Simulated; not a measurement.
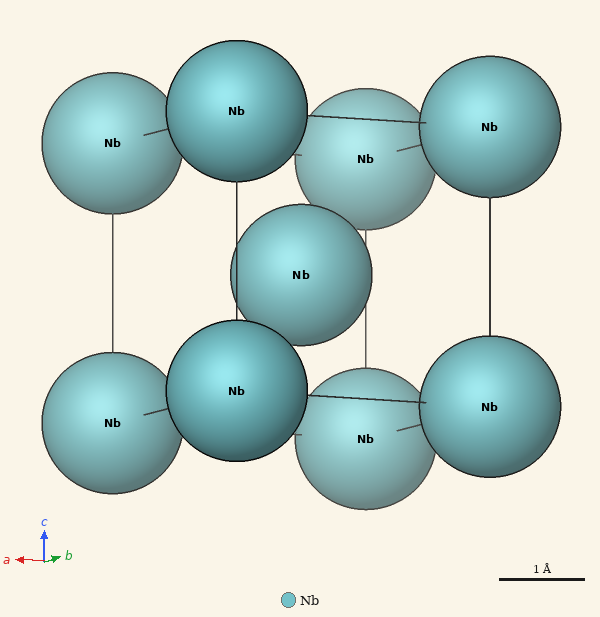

This is a symmetric starting cell of Nb. Style: spheres-only. Shown: the conventional cell (2 times the calculation's cell), from a free direction. Lengths and directions refer to the drawn axes.

All numbers below come from DFT PBE, scalar-relativistic, plane waves, PAW. Set-up: plane-wave cutoff 420 eV; k-point mesh 18 × 18 × 18; occupations gaussian; smearing width 0.1 eV; no spin polarisation.

The variant: All lengths are scaled by +2.1 % (volume +6.4 %), the atoms keeping their fractional coordinates. No relaxation follows. The starting cell wasn't computed here and needn't be at equilibrium, so the pressure needn't be due to the change alone.

The input:
```yaml
crystal:
  lattice:
    - [-1.6988430315, 1.6988430315, 1.6988430315]
    - [1.6988430315, -1.6988430315, 1.6988430315]
    - [1.6988430315, 1.6988430315, -1.6988430315]
  atoms:
    - { symbol: Nb, position: [0.0, 0.0, 0.0] }
basis:
  ecutwfc: 420
kpoints:
  mp_grid: { grid: [18, 18, 18] }
hamiltonian:
  xc: pbe
scf:
  occupations: { method: gaussian, width: 0.1 }
output:
  forces: true
  stress: true
  eigenvalues: true
```

Run as
```bash
dft run input.yaml --threads 1 --pin off --max-ram 1331MiB --backend cpu --events-out ev --progress --plain --runs-dir out
```

### What does the calculation give for the changed structure?

Near-neighbour distances before and after: Nb–Nb 2.882 → 2.942 Å. The space group stays Im-3m (No. 229). The pressure is −11.4 GPa (not all of it need come from the change, since the unchanged cell can be under pressure at this level too). All forces vanish by symmetry.

The changed structure in the same view:

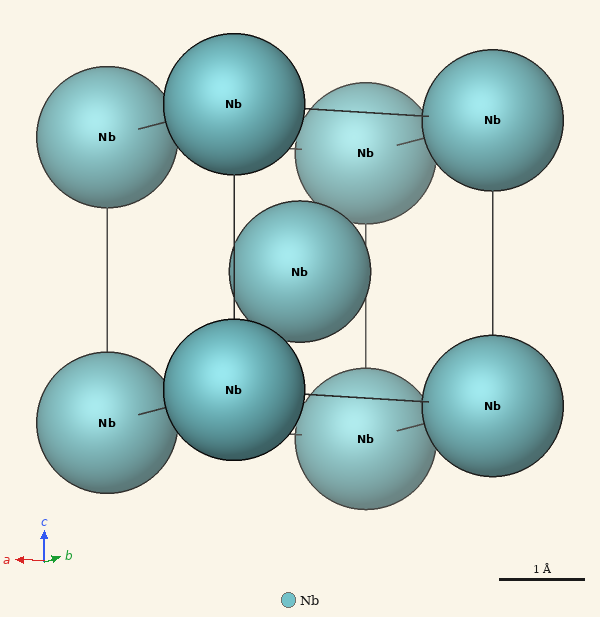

Cost: the PBE single point behind this needed 6.6 s of wall time on one thread (processor not recorded). The program was a development build.
